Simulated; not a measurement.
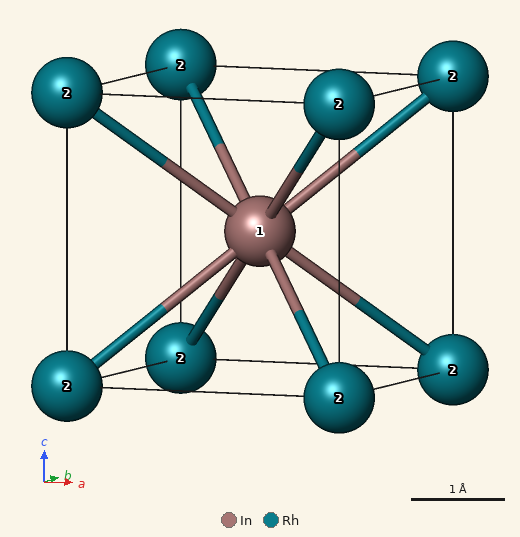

Reference structure: solid InRh (set up in Pm-3m). A ball-and-stick model of the cell of the calculation, seen from a free direction.

Level of theory: DFT PBEsol, scalar-relativistic, plane waves, PAW. (plane-wave cutoff 420 eV; k-point mesh 14 × 14 × 14; occupations gaussian; smearing width 0.1 eV; no spin polarisation)

Now this is done to it. All lengths are scaled by −4.2 % (volume −12.0 %), the atoms keeping their fractional coordinates. No relaxation follows.

Input
```yaml
crystal:
  lattice:
    - [3.0561161931, 0.0, 0.0]
    - [0.0, 3.0561161931, 0.0]
    - [0.0, 0.0, 3.0561161931]
  atoms:
    - { symbol: In, position: [0.5, 0.5, 0.5] }
    - { symbol: Rh, position: [0.0, 0.0, 0.0] }
basis:
  ecutwfc: 420
kpoints:
  mp_grid: { grid: [14, 14, 14] }
hamiltonian:
  xc: pbesol
scf:
  occupations: { method: gaussian, width: 0.1 }
output:
  forces: true
  stress: true
  eigenvalues: true
```

Run as
```bash
dft run input.yaml --threads 1 --pin off --max-ram 2560MiB --backend cpu --events-out ev --progress --plain --runs-dir out
```

Q: Predict the response.

A: The energy rises by 164 meV per atom. Pressure: 0.0 GPa before, 30.7 GPa after. All forces vanish by symmetry. Some distances before and after: In–Rh 2.762 → 2.647 Å. The space group stays Pm-3m (No. 221).

The changed structure in the same view:

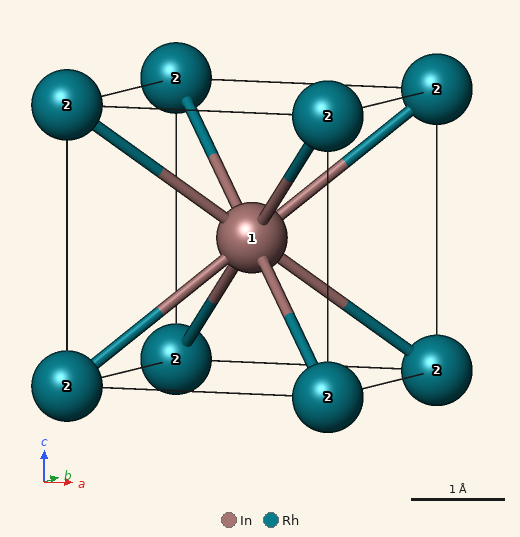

Wall time of the runs with 2 atoms in the input: PBEsol single point, 3.9 s; PBEsol cell relaxation, 19 s. They ran on one thread of Arm Neoverse V1. Each time covers all that its run computed. The hosts were shared with other jobs. The program was a development build.
